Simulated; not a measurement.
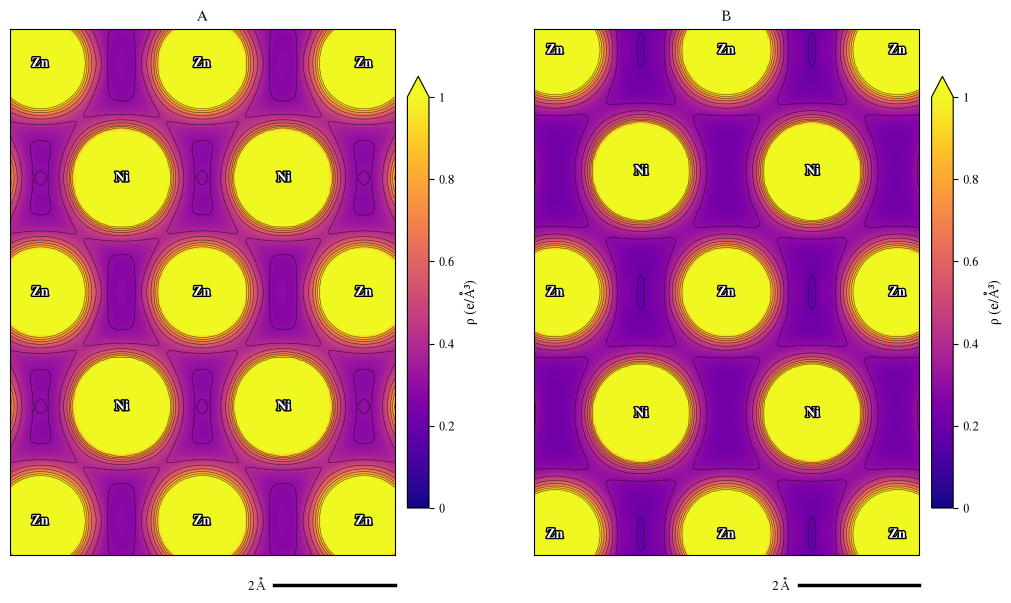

ZnNi. The valence charge density (pseudo) of two cells that differ in size, on the (011) plane of each (indices in the axes of the calculation cell), at one length scale and on one colour scale; one has 9.8 and the other 11.6 Å³ an atom.

Space group Pm-3m; computed without spin polarisation.

The calculation used DFT PBEsol, scalar-relativistic, plane waves, PAW.

Core electrons are frozen (PAW), and the valence fields are smoothed inside the atomic spheres.

The larger cell:

```
Zn Ni
1.0
     2.85299    0.00000    0.00000
     0.00000    2.85299    0.00000
     0.00000    0.00000    2.85299
Zn Ni
1 1
Direct
  0.50000 0.50000 0.50000
  0.00000 0.00000 0.00000
```

The smaller cell: a = 2.695 Å, b = 2.695 Å, c = 2.695 Å, α = 90.00°, β = 90.00°, γ = 90.00°.

Question: Which panel shows the smaller cell, and what does the compression change?

Answer: Panel A is the smaller cell, by 16 % in volume. From the larger cell to the smaller, the shortest Zn–Ni contact goes from 2.47 to 2.33 Å, and the density at its midpoint from 0.31 to 0.4 e/Å³; the pressure goes from −2.0 to 40 GPa.

Run times: of two timed runs behind this (inputs of 2 atoms), the shorter took 12 s of wall time and the longer 16 s, on one thread of Arm Neoverse V2. Launch command: `dft run input.yaml --threads 1 --pin off --max-ram 2560MiB --backend cpu --events-out ev --progress --plain --runs-dir out`. The hosts were shared with other jobs. The program was a development build.
